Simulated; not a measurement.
# Single-point calculation of Sr₂CaWO₆

Sr₂CaWO₆ (Fm-3m, 10 atoms in the cell), computed with DFT PBE, scalar-relativistic, plane waves, PAW, no spin polarisation.

The structure derives from a Materials Project entry. It belongs to a series of runs on one base structure; here: structure listed in a database for this formula (Fm-3m, No. 225). Figures and captions count atoms from 1; the log counts them from 0 in places.

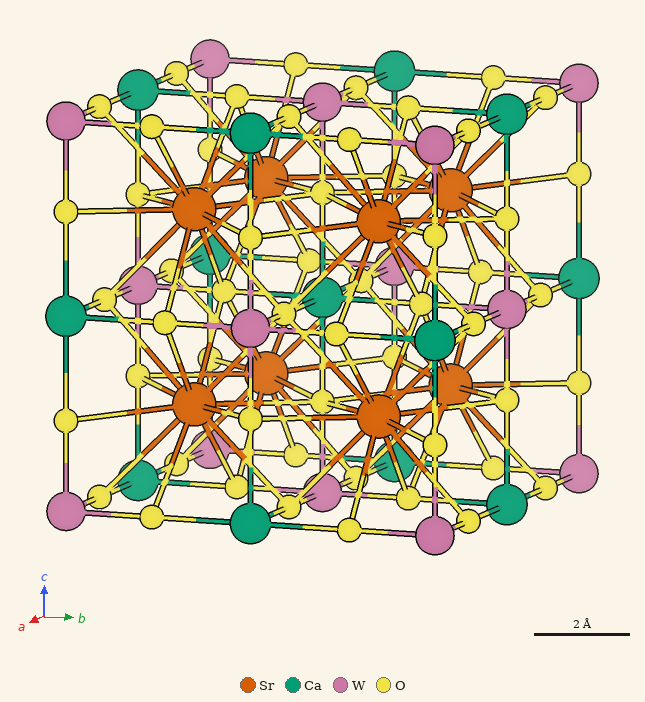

The structure as given in the input (ball-and-stick view of the cell 4 times as large as that of the calculation, set on its symmetry axes, seen slightly off an axis).

## The input
```yaml
crystal:
  lattice:
    - [0.0, 4.187605, 4.187605]
    - [4.187605, 0.0, 4.187605]
    - [4.187605, 4.187605, 0.0]
  atoms:
    - { symbol: Sr, position: [0.75, 0.75, 0.75] }
    - { symbol: Sr, position: [0.25, 0.25, 0.25] }
    - { symbol: Ca, position: [0.5, 0.5, 0.5] }
    - { symbol: W, position: [0.0, 0.0, 0.0] }
    - { symbol: O, position: [0.767707, 0.767707, 0.232293] }
    - { symbol: O, position: [0.767707, 0.232293, 0.767707] }
    - { symbol: O, position: [0.232293, 0.767707, 0.232293] }
    - { symbol: O, position: [0.767707, 0.232293, 0.232293] }
    - { symbol: O, position: [0.232293, 0.232293, 0.767707] }
    - { symbol: O, position: [0.232293, 0.767707, 0.767707] }
basis:
  ecutwfc: 420
kpoints:
  mp_grid: { grid: [4, 4, 4] }
hamiltonian:
  xc: pbe
scf:
  occupations: { method: gaussian, width: 0.1 }
  lower_state_search: "off"
output:
  forces: true
  stress: true
  eigenvalues: true
```

Hardware: 1 thread of Arm Neoverse V1, 24 GiB of memory available, shared host.

Launch command:
```bash
dft run input.yaml --threads 1 --pin off --max-ram 2560MiB --backend cpu --events-out ev --progress --plain --runs-dir out
```

## Output
```
Engine: dft, aarch64-unknown-linux-gnu
Pseudopotentials: kind: paw
Pseudopotential: Sr, paw, valence charge 10, recommended cutoff 420 eV (normal), Sr.paw
Pseudopotential: Ca, paw, valence charge 10, recommended cutoff 420 eV (normal), Ca.paw
Pseudopotential: W, paw, valence charge 14, recommended cutoff 420 eV (normal), W.paw
Pseudopotential: O, paw, valence charge 6, recommended cutoff 420 eV (normal), O.paw
Functional definition: PBE
  parameter kappa = 0.804
  parameter beta = 0.06672455060314922
  exchange = pbe_x(kappa = kappa, mu = beta*pi^2/3)
  correlation = pbe_c(beta = beta)
Crystal: 10 atoms, lattice volume = 146.868 Å³
Basis set: ecut = 420 eV, 2837 PW (Γ), exchange–correlation on 80×80×80 points (8 copies of the dense FFT grid, shifted against one another)
Bands: 50, of which v1, the nominal top of the filled ones, is band 40 counted from 1 (39 counted from 0)
Symmetry: 48 space group operations
Space group: Fm-3m (ITA 225), of the structure as read, at distance tolerance 5.3e-5 Å
k-points: 8 of 64
Non-local potential: Sr, projectors of the file, l = 0: 3, l = 1: 2, l = 2: 2
Non-local potential: Ca, projectors of the file, l = 0: 3, l = 1: 2, l = 2: 2
Non-local potential: W, projectors of the file, l = 0: 3, l = 1: 2, l = 2: 2, l = 3: 1
Non-local potential: O, projectors of the file, l = 0: 2, l = 1: 2, l = 2: 1
PAW form: soft (Blöchl's): semilocal exchange-correlation on the pseudo side does not see the compensation charge
PAW one-centre angular grid: Sr, 110 points (default); XC on 64 Gauss nodes
PAW one-centre angular grid: Ca, 110 points (default); XC on 64 Gauss nodes
PAW one-centre angular grid: W, 590 points (default); XC on 64 Gauss nodes
PAW one-centre angular grid: O, 110 points (default); XC on 64 Gauss nodes
Initial density: superposition of atomic densities (neutral atoms: chi_scale 0, normalization atom), corrected by the library's trained network
Initial wavefunctions: pseudopotential atomic-orbital guess
Functional: x = pbe(κ = 0.804, μ = 0.2195149727645171), c = pbe(β = 0.06672455060314922)
SCF iter   1: F=—  HF=-22707.258171 eV  |F-HF|=—  |Δ(HF+E_count)|=         —  Δρ=1.11e-3  dr2=2.07e-3  ethr=1.77e-3  ⟨swp⟩=10.4  Hψ=2111  notcnv=0  defer=1
preconditioner: auto → Resta (q_TF=auto, 2.466 Å⁻¹)  ε∞=4.1  [insulator: Δε(μ)=2.715 eV  Ē_g=14.197 eV  σ=0.100 eV  W_gap=1.00  n_scr=26 (ndim 8)  ℏωp=24.9 eV  f_vac=0.006  D(μ)=0.00/eV (n_scr^D=0)  ε∞_Penn≈4.1]
SCF iter   2: F=—  HF=-22707.263823 eV  |F-HF|=—  |Δ(HF+E_count)|=   5.65e-3  Δρ=6.49e-4  dr2=4.34e-4  ethr=2.58e-6  ⟨swp⟩=3.0  Hψ=884  notcnv=0  defer=2
SCF iter   3: F=—  HF=-22707.263958 eV  |F-HF|=—  |Δ(HF+E_count)|=   1.36e-4  Δρ=3.01e-4  dr2=7.17e-5  ethr=5.42e-7  ⟨swp⟩=2.0  Hψ=505  notcnv=0  defer=1
automatic band count: iteration 3 solves 49 bands in place of 50: the levels show a gap, and the empty bands left out lie too high to hold charge; the band table lists the bands solved (type scf.n_extra_bands for more)
SCF iter   4: F=—  HF=-22707.264159 eV  |F-HF|=—  |Δ(HF+E_count)|=   2.00e-4  Δρ=6.22e-5  dr2=3.75e-6  ethr=8.96e-8  ⟨swp⟩=2.0  Hψ=517  notcnv=0  defer=1
SCF iter   5: F=—  HF=-22707.264163 eV  |F-HF|=—  |Δ(HF+E_count)|=   4.26e-6  Δρ=1.97e-5  dr2=9.75e-7  ethr=4.69e-9  ⟨swp⟩=2.1  Hψ=534  notcnv=0  defer=1
SCF iter   6: F=—  HF=-22707.264163 eV  |F-HF|=—  |Δ(HF+E_count)|=   5.99e-8  Δρ=6.67e-6  dr2=1.45e-7  ethr=1.22e-9  ⟨swp⟩=2.1  Hψ=528  notcnv=0  defer=1
SCF iter   7: F=-22707.264163 eV  HF=-22707.264163 eV  |F-HF|=2.01e-8  |Δ(HF+E_count)|=   3.36e-8  Δρ=2.79e-6  dr2=2.37e-8  ethr=1.25e-10  ⟨swp⟩=9.5  Hψ=1511  notcnv=0
SCF 1 converged in 7 iterations: F = -22707.264163 eV  dr2 = 2.37e-8
  greatest PAW one-centre occupation: 1.000 electrons in one spin orbital (limit 2), on the W atom at site 3 (counted from 0), in its partial waves of l = 0
```

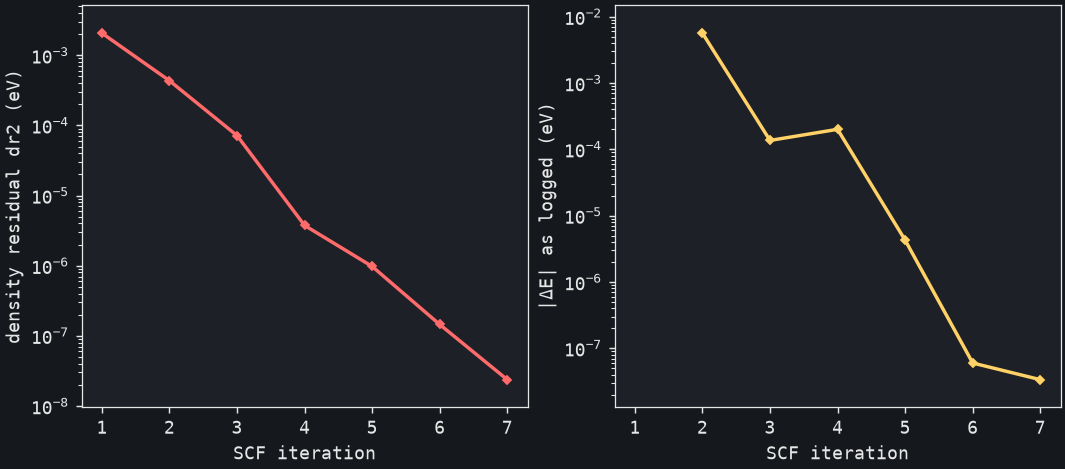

Convergence of the self-consistent field: density residual dr2 and size of the energy change against the SCF iteration. The residual falls at every step.

```
SCF converged after 7 iterations
Free energy (F): -22707.264163 eV
Harris-Foulkes:  -22707.264163 eV  (|F-HF|=2.01e-8)
Internal energy: -22707.264163 eV  (E = F + TS)
E sigma→0 (E₀):  -22707.264163 eV
Fermi energy:    9.480238 eV
--- Per-component energies (eV) ---
  E_band       = -506.135185
  E_kinetic    = 2264.999247
  E_local      = -5184.715383  (includes V_loc(G=0)·N_el)
  E_nonlocal   = 750.644968
  E_hartree    = 1723.257100
  E_xc         = -1196.009856
  E_vxc        = -1301.923921  (∫ρ·V_xc dr)
  E_paw        = -15755.894423  (= ΣΔE_a)
  E_vpaw       = -481.660548  (= ΣTr[D̂ρ^β])
  E_aug_tail   = 0.014436  (compensation charges beyond the density's cutoff)
  E_ewald      = -5309.560252
  E_smearing   = -0.000000  (= −TS)
  E_closure    = 0.000000  (closes the sum)
  Σ components = -22707.264163   (vs F -22707.264163, Δ=0.00e0)
--- Forces (eV/Å), atoms counted from 1 ---
  atom   1  Sr    -0.00000000     0.00000000    -0.00000000
  atom   2  Sr    -0.00000000     0.00000000    -0.00000000
  atom   3  Ca     0.00000000    -0.00000000     0.00000000
  atom   4  W     -0.00000000     0.00000000    -0.00000000
  atom   5  O      0.00000000    -0.00000000     0.54694792
  atom   6  O     -0.00000000     0.54694792    -0.00000000
  atom   7  O      0.00000000    -0.54694792     0.00000000
  atom   8  O     -0.54694792    -0.00000000     0.00000000
  atom   9  O      0.00000000    -0.00000000    -0.54694792
  atom  10  O      0.54694792     0.00000000    -0.00000000
  max |Σ_I F_I| component: 1.21e-16 eV/Å
--- Stress (GPa, compression-positive) ---
       -2.960364      -0.000000      -0.000000
        0.000000      -2.960364      -0.000000
        0.000000       0.000000      -2.960364
  P = ⅓ Tr σ = -2.9604 GPa (-29.604 kbar)
--- Band table (eV; the first three rows and the last of 8) ---
  k-point 0: bands = ["-66.2537", "-30.4577", "-30.4577", "-30.4577", "-28.6937", "-25.5889", "-25.5688", "-10.2474", "-10.2474", "-10.2474", "-8.9410", "-8.2592", "-8.2592", "-7.6363", "-7.6363", "-7.6363", "-7.5461", "-7.5461", "-7.5461", "-7.2097", "-7.2097", "-7.2097", "3.9705", "4.0305", "4.0305", "4.1665", "4.1665", "4.1665", "5.9709", "5.9709", "5.9709", "7.1323", "7.1323", "7.1323", "7.7065", "7.7065", "7.7065", "8.1191", "8.1191", "8.1191", "10.9830", "10.9830", "10.9830", "12.5738", "13.0550", "13.0550", "14.2272", "14.2272", "14.2272"]
  k-point 1: bands = ["-66.2537", "-30.4579", "-30.4577", "-30.4577", "-28.6935", "-25.5858", "-25.5716", "-10.3370", "-10.2796", "-10.2796", "-8.7936", "-8.1493", "-8.1493", "-7.8735", "-7.7107", "-7.7107", "-7.5004", "-7.5004", "-7.3838", "-7.2485", "-7.2485", "-7.1557", "4.0572", "4.1825", "4.1825", "4.2580", "4.2580", "4.3541", "5.6212", "5.9719", "5.9719", "6.7269", "6.7269", "7.0663", "7.2346", "7.4547", "7.4547", "7.8624", "7.8624", "7.9942", "11.2105", "11.3182", "11.3182", "13.3847", "13.6251", "13.6251", "14.3997", "14.5377", "14.5377"]
  k-point 2: bands = ["-66.2537", "-30.4580", "-30.4577", "-30.4577", "-28.6933", "-25.5788", "-25.5782", "-10.4207", "-10.3102", "-10.3102", "-8.4789", "-8.2539", "-7.9403", "-7.9403", "-7.8818", "-7.8818", "-7.4538", "-7.4538", "-7.2921", "-7.2921", "-7.2500", "-7.1008", "4.0051", "4.3057", "4.3057", "4.4289", "4.4289", "4.9141", "5.2418", "5.9395", "5.9395", "6.3133", "6.3631", "6.3631", "7.2539", "7.2539", "7.3897", "7.5820", "7.5820", "7.8175", "11.4278", "11.5856", "11.5856", "14.4298", "14.4545", "14.5046", "14.5046", "14.7189", "14.7189"]
  k-point 7: bands = ["-66.2537", "-30.4579", "-30.4579", "-30.4578", "-28.6933", "-25.5784", "-25.5784", "-10.3733", "-10.2665", "-10.2665", "-8.8863", "-8.5892", "-8.0123", "-7.9672", "-7.7626", "-7.7626", "-7.4937", "-7.4904", "-7.2008", "-7.0199", "-7.0040", "-7.0040", "3.7440", "4.0716", "4.0716", "4.1723", "4.5162", "4.6012", "5.7865", "5.9235", "5.9235", "6.5861", "6.5861", "6.8231", "6.9946", "7.0026", "7.2014", "7.2014", "7.6991", "7.6991", "11.4804", "11.4804", "12.0633", "14.7911", "14.8834", "14.8834", "15.0252", "15.1089", "15.1595"]
```

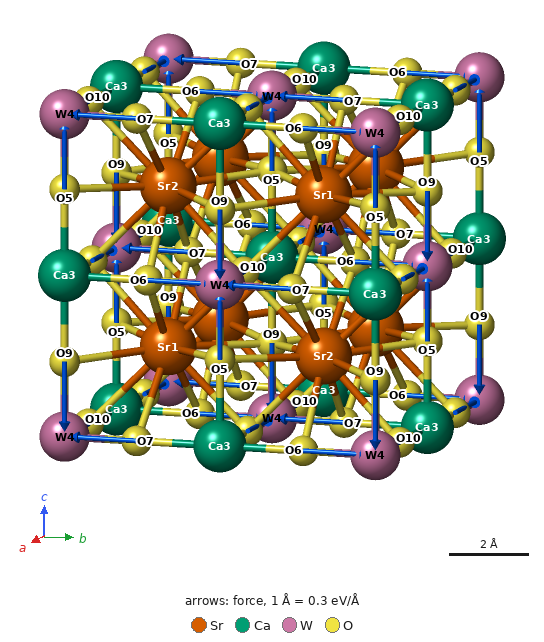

Forces on the atoms as blue arrows (ball-and-stick view of the cell 4 times as large as that of the calculation, set on its symmetry axes, seen slightly off an axis; atoms are numbered from 1 in the order of the input). The largest act on all 6 O atoms (0.55 eV/Å). The geometry is not a stationary point of this energy.

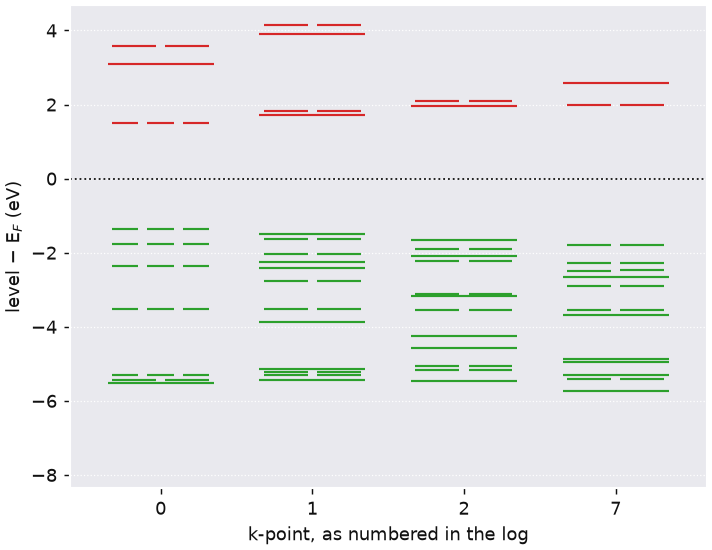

Kohn–Sham levels near the Fermi level (dotted) at the few k-points that the log prints; levels within 0.02 eV of each other stand side by side. Among these points the highest filled and lowest empty levels are 2.86 eV apart; the gap on the full mesh, 2.72 eV, has an edge at a point that isn't printed.

## Summary

| quantity | value |
| --- | --- |
| outcome | converged |
| space group (tolerance 0.01 Å) | Fm-3m (225) |
| electrons treated | 80 |
| free energy | −22707.2642 eV |
| Fermi energy | 9.480 eV |
| gap on the k-point mesh | 2.72 eV |
| pressure | −2.96 GPa |
| largest force (length of the vector) | 0.547 eV/Å |
| wall time | 5.3 s |
| peak memory | 0.4 GiB |

## Remarks

Spin–orbit coupling is left out, which matters for W.
